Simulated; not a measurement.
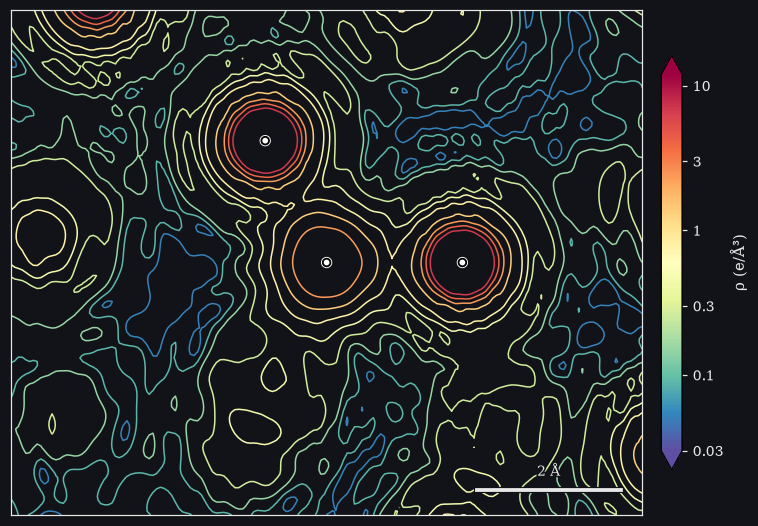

A point defect in Ge, in a 48-site supercell (relaxed): valence pseudo-density, on a plane through the defect site (centre) and two of its neighbours; periodic copies of the defect may show near the edges. Circles mark nuclei.

Host space group P4_32_12; k mesh 2×2×2, Gaussian smearing of 0.05 eV; spin-polarised. The whole host distorts in the relaxation (its database cell isn't a minimum at this level), so more than the defect changes. The defect started at one place with small seeded moments; other sites and spin states weren't tried.

Computed with an electronic-structure code, DFT PBE, scalar-relativistic, plane waves, PAW.

Which defect is it: a germanium vacancy, interstitial N or interstitial Li?

Answer. Interstitial N: the cell holds an extra atom off the host sites. Counted by group (filled d shells left out), the cell holds 5 valence electrons more than the perfect one, and no moment. The electron count is odd, yet no moment remains: both spins share partly filled bands (by smearing, or filled at some k-points only), which isn't shown to be the ground state.

Cost: 3 timed runs behind this (inputs of 48 to 49 atoms) took 21 s to 15 min of wall time each, on 8 threads of Intel Xeon Platinum 8259CL (Skylake/Cascade Lake). The machines were shared with other jobs. The program was a development build.
